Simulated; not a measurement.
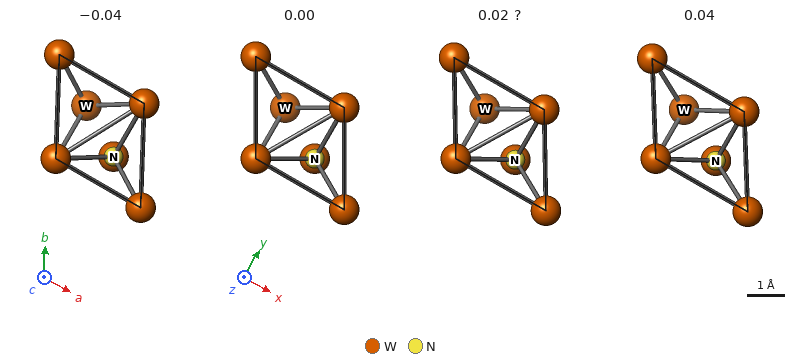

Energy scan for a crystal of W2N (P-3m1), in which the cell is strained along x and oppositely along y, with the atoms kept at their fractional coordinates. x, y and z are the Cartesian axes of the input. Style: ball-and-stick. Shown: the cell of the calculation, along the c axis.

Level of theory: DFT PBEsol, scalar-relativistic, plane waves, PAW. (plane-wave cutoff 420 eV; k-point mesh 18 × 18 × 4; occupations gaussian; smearing width 0.15 eV; no spin polarisation). Energies (free energies at the smearing named) are counted from the relaxed crystal.

| strain | energy change (meV/atom) |
| --- | --- |
| −0.040 | 23.0 |
| −0.030 | 12.6 |
| −0.020 | 5.6 |
| 0.000 | 0.0 |
| 0.010 | 1.3 |
| 0.020 | ? |
| 0.030 | 11.4 |
| 0.040 | 20.0 |

### Estimate the missing energy from the other rows, and compare with the calculation.

A straight line between the two neighbours gives 6.4 meV/atom. A cubic through the four nearest rows (0.000, 0.010, 0.030, 0.040) gives, with Lagrange weights, (−0.1667)(0.0) + (0.6667)(1.3) + (0.6667)(11.4) + (−0.1667)(20.0) = 5.1 meV/atom. The calculation gives 5.2 meV/atom, so the cubic is 0.1 meV/atom too low and the straight line 1.2 meV/atom too high, as the curve bends upwards here.

The whole profile:

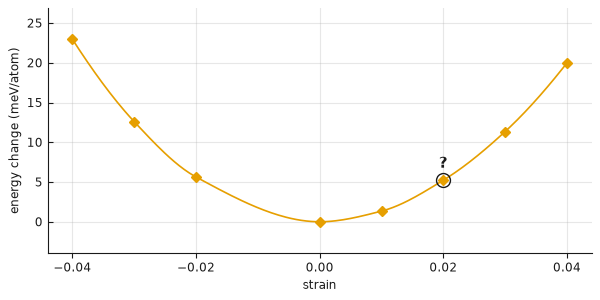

Timing: 8 of the runs behind this (PBEsol single point; inputs of 9 atoms) needed 33 to 38 s of wall time each (median 37 s), on 2 threads of Intel Xeon 6975P-C (Granite Rapids) or Intel Xeon Platinum 8375C (Ice Lake). Launch command: `dft run input.yaml --threads 2 --pin off --max-ram 5120MiB --backend cpu --events-out ev --progress --plain --runs-dir out`. The hosts were shared with other jobs. The program was a development build.
